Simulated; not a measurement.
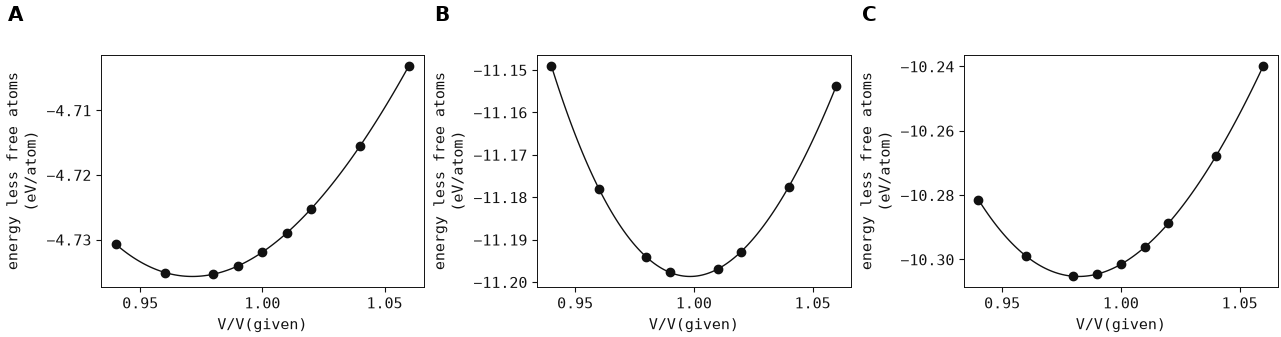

Each panel shows the energy less free atoms against V/V(given) for one of these solids: SnS, Fm-3m (No. 225), 24.4 Å³/atom; TiOs, Pm-3m (No. 221), 14.6 Å³/atom; WC, P-6m2 (No. 187), 10.3 Å³/atom.

Method: periodic Kohn-Sham DFT of a crystal at fixed atoms, scaled to the stated factor times the given cell; pressure positive in compression, energy less spherical unpolarised free atoms. Level: PBEsol.

Question: Match the panels to the solids.

Answer: A is SnS (energy less free atoms from −4.7353 eV/atom to −4.7031 eV/atom, V0 23.69 Å³/atom, B0 61.4 GPa); B is WC (energy less free atoms from −11.1977 eV/atom to −11.1490 eV/atom, V0 10.29 Å³/atom, B0 408 GPa); C is TiOs (energy less free atoms from −10.3052 eV/atom to −10.2398 eV/atom, V0 14.35 Å³/atom, B0 267 GPa).

For SnS, limits of the calculation: small gap, it may come from the mesh.

For TiOs, limits of the calculation: no spin-orbit coupling on heavy atoms.

For WC, limits of the calculation: no spin-orbit coupling on heavy atoms; the atomic fractions, and in a volume scan the shape, are frozen while scaling, which makes layered, chain and framework solids too stiff.

Run times: 26 timed runs behind this (inputs of 2 atoms) needed 10 to 78 s of wall time each (median 23 s), on one thread of various Arm Neoverse and Intel Xeon processors. Launch command: `dft run input.yaml --threads 1 --pin off --max-ram 3072MiB --backend cpu --events-out ev --progress --plain --runs-dir out`. The hosts were shared with other jobs. The program was a development build.
